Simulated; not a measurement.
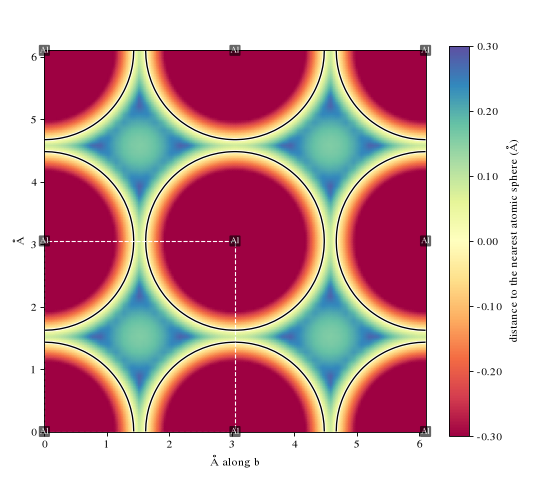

Map of the distance to the nearest atomic sphere in AlPd in space group Pm-3m, computed on the section x = 0.000 (parallel to b and c; the dashed line is one cell). The black line marks the spheres' surfaces; positive values are empty space; unlabelled circles belong to atoms above or below the section.

Hard-sphere model; metallic radii: Al 1.43 Å, Pd 1.37 Å.

Origin of the cell: the input geometry of an electronic-structure calculation (not necessarily at equilibrium).

```xyz
2
Lattice="3.0505 0.0000 0.0000 0.0000 3.0505 0.0000 0.0000 0.0000 3.0505" Properties=species:S:1:pos:R:3 pbc="T T T"
Al    0.0000    0.0000    0.0000
Pd    1.5253    1.5253    1.5253
```

Where is the largest hole in this section, and how large is it?

Answer. At 0.000, 0.272, 0.500 (fractional), where the distance reaches 0.31 Å; it is enclosed by 2 Pd + 2 Al in a tetrahedral arrangement. It is the largest hole of the crystal.

How much of the crystal lies outside the spheres?

Answer. About 20 % of the cell's volume, and 31 % of this section's area.

What can pass through?

Answer. The largest sphere that fits anywhere has a diameter of 0.61 Å; the largest that can travel through the crystal, about 0.4 Å.

Time and hardware: the PBE single point behind this (16 atoms in its input) needed 0.94 s on 4 threads of Intel Xeon Platinum 8559C (Emerald Rapids). The command was `dft run input.yaml --threads 4 --pin off --max-ram 5120MiB --backend cpu --events-out ev --progress --plain --runs-dir out`. The host was shared, so the time is rough. The program was a development build.
